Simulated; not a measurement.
A series of calculations on Si24SnC23

Part 1: Relaxation

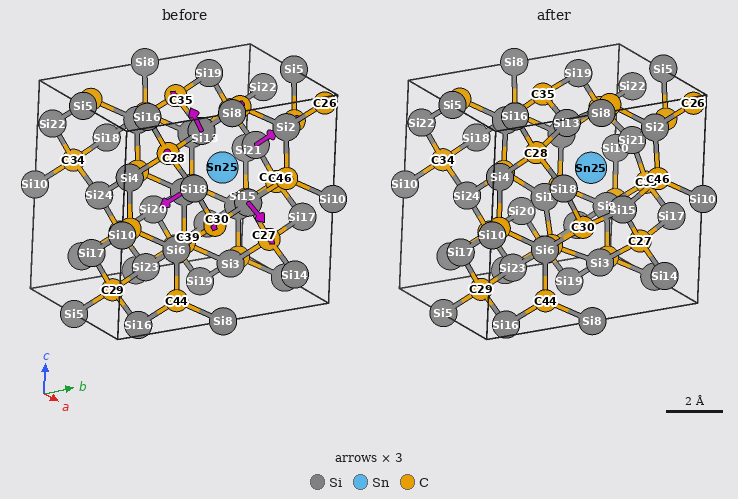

The structure of a defect cell of composition Si24SnC23 before (left) and after (right) a relaxation, at one scale. The purple arrows give the displacements, magnified 3 times.

Style: ball-and-stick. Shown: the cell of the calculation (origin shifted), slightly off an axis.

Case: Sn on a C site (b), charge +0, atoms relaxed at the host's cell.

Computed with DFT PBE, scalar-relativistic, plane waves, PAW. Set-up: plane-wave cutoff 420 eV; k-point mesh 2 × 2 × 2; occupations gaussian; smearing width 0.01 eV; mesh shifted by (0.5, 0.5, 0.5); no spin polarisation; atoms relaxed in a fixed cell; force threshold 0.025 eV/Å; at most 45 steps.

> What changed between the two?

The energy falls by 12.560 eV per cell of the calculation in 5 geometry steps. Largest force component: 18 eV/Å at the start, 0.0057 eV/Å at the end. The largest move is that of a Si atom, 0.41 Å along [−1 −1 −1]. Largest moves by element: Si 0.41 Å, C 0.12 Å, Sn 0.02 Å. The cell stays as it was. Some distances before and after: Si–Si 3.102 → 3.776 Å, Si–Si 3.092 → 3.723 Å, Si–Sn 1.893 → 2.296 Å, C–Si 1.893 → 1.844 Å. Bond angles that change, for instance: Si–C–Si 109.4° → 97.9°, Si–C–Si 109.5° → 98.1°, Si–C–Si 109.5° → 99.7°. The run took 53 s on 4 threads of Arm Neoverse V1 (shared host), peak memory 1 GiB.

Limits of the set-up: the periodic images lie only 8.0 Å apart, so the values are limited by the cell's size.

Part 2: Relaxation

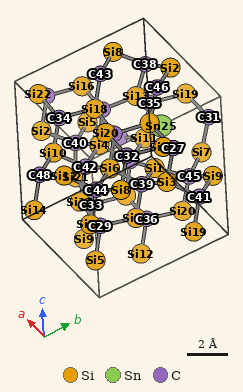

This is the input geometry for a relaxation of a defect cell of composition Si24SnC23 (cell charge −1). The picture is a ball-and-stick view of the cell of the calculation, seen from a free direction.

Case: Sn on a C site (b), charge -1, atoms relaxed at the host's cell.

Computed with DFT PBE, scalar-relativistic, plane waves, PAW.

Settings: plane-wave cutoff 420 eV; k-point mesh 2 × 2 × 2; occupations gaussian; smearing width 0.01 eV; mesh shifted by (0.5, 0.5, 0.5); collinear spin; atoms relaxed in a fixed cell; force threshold 0.025 eV/Å; at most 45 steps.

```
CELL_PARAMETERS angstrom
3.09194 5.35539 5.07429
-6.18387 0.00000 5.07429
3.09194 -5.35539 5.07429
ATOMIC_POSITIONS crystal
Si 0.30601 0.63934 0.47268
Si 0.66543 0.99876 0.83209
Si 0.50247 0.83376 0.17212
Si 0.50043 0.33878 0.66914
Si 0.33301 0.16835 0.00401
Si 0.66491 0.49872 0.33178
Si 0.00545 0.83580 0.66710
Si 0.83734 0.66634 0.00169
Si 0.16511 0.99825 0.33205
Si 0.83502 0.17068 0.49967
Si 0.16539 0.49844 0.83158
Si 0.99948 0.33282 0.16615
Si 0.50946 0.64290 0.87759
Si 0.83674 0.00202 0.15980
Si 0.71092 0.84279 0.47624
Si 0.66869 0.32647 0.00340
Si 0.49972 0.16691 0.33656
Si 0.83358 0.50323 0.66639
Si 0.16990 0.83306 0.00025
Si 0.99814 0.66365 0.32504
Si 0.30957 0.04425 0.67613
Si 0.99314 0.17007 0.83536
Si 0.33031 0.49170 0.16481
Si 0.15837 0.33147 0.49698
Sn 0.45696 0.79029 0.62363
C 0.79058 0.12391 0.95724
C 0.63205 0.96554 0.28401
C 0.63221 0.45068 0.79871
C 0.45939 0.28865 0.12806
C 0.79892 0.61895 0.45160
C 0.11735 0.96538 0.79888
C 0.96139 0.79272 0.12199
C 0.28494 0.13226 0.45228
C 0.95532 0.29472 0.62606
C 0.28561 0.61827 0.96559
C 0.12426 0.45759 0.29093
C 0.28487 0.44682 0.62380
C 0.63146 0.79256 0.97011
C 0.45713 0.61821 0.28016
C 0.45923 0.13678 0.79812
C 0.29453 0.95781 0.12595
C 0.62448 0.29261 0.46120
C 0.95928 0.62786 0.79114
C 0.79231 0.45712 0.12511
C 0.11349 0.79047 0.45154
C 0.80344 0.96479 0.62589
C 0.12378 0.29178 0.95897
C 0.95845 0.12564 0.29045
```

What does the optimiser find from here?

Answer. The energy falls by 25.9 meV per cell of the calculation in 3 geometry steps. The largest force component goes from 0.4 to 0.0055 eV/Å. The atom that moves furthest is Sn25 (0.028 Å along [1 1 1]). Largest moves by element: Sn 0.028 Å, Si 0.025 Å, C 0.009 Å. The lattice vectors keep their values. Some distances before and after: Si13–Sn25 2.296 → 2.311 Å, Si14–C48 1.908 → 1.902 Å, Si11–C35 1.900 → 1.894 Å, Si20–C36 1.871 → 1.876 Å. The program noted that the starting moments weren't kept. Cost: 80 s on 4 threads of Arm Neoverse V1, with other jobs on the host, peak memory 1.7 GiB.

Step by step:

| step | E − E(0), meV/atom | largest force component, eV/Å |
| --- | --- | --- |
| 0 | 0.00 | 0.3982 |
| 1 | -0.46 | 0.0786 |
| 2 | -0.53 | 0.0328 |
| 3 | -0.54 | 0.0055 |

Limits of the set-up: the k-point mesh is coarse for a cell with partly filled bands; the periodic images lie only 8.0 Å apart, so the values are limited by the cell's size; the cell is charged, on a uniform background, and energies carry no finite-size correction.

Part 3: Defect

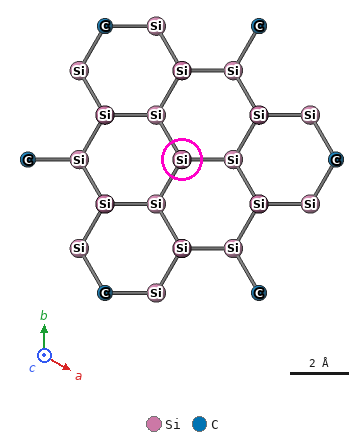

Perfect SiC. The picture is a ball-and-stick view of the atoms within 5.4 Å of one point, in a slice 4.2 Å thick across the line of sight, seen along the c axis.

These are results of DFT PBE, scalar-relativistic, plane waves, PAW, not measurements. Settings: plane-wave cutoff 420 eV; k-point mesh 2 × 2 × 2; occupations gaussian; smearing width 0.01 eV; mesh shifted by (0.5, 0.5, 0.5); collinear spin. The cell is small and the k-mesh coarse, so the numbers are rough. A uniform background neutralises the charged cell. The axes drawn are those of the host's conventional cell.

A carbon atom is replaced by tin at the ringed place, in charge state +1. The supercell has 48 sites, and the atoms are relaxed at the host's cell.

### Predict the relaxed surroundings of the defect.

In the host the C atom has 4 Si at 1.89 to 1.91 Å; the Sn atom ends with 4 Si at 2.31 to 2.33 Å. Of the host's atoms, a silicon atom moves furthest from its site, by 0.45 Å. The Sn atom itself moves 0.05 Å from where it was put.

The relaxed defect, seen from the same direction:

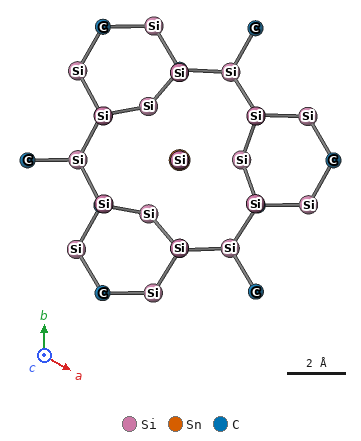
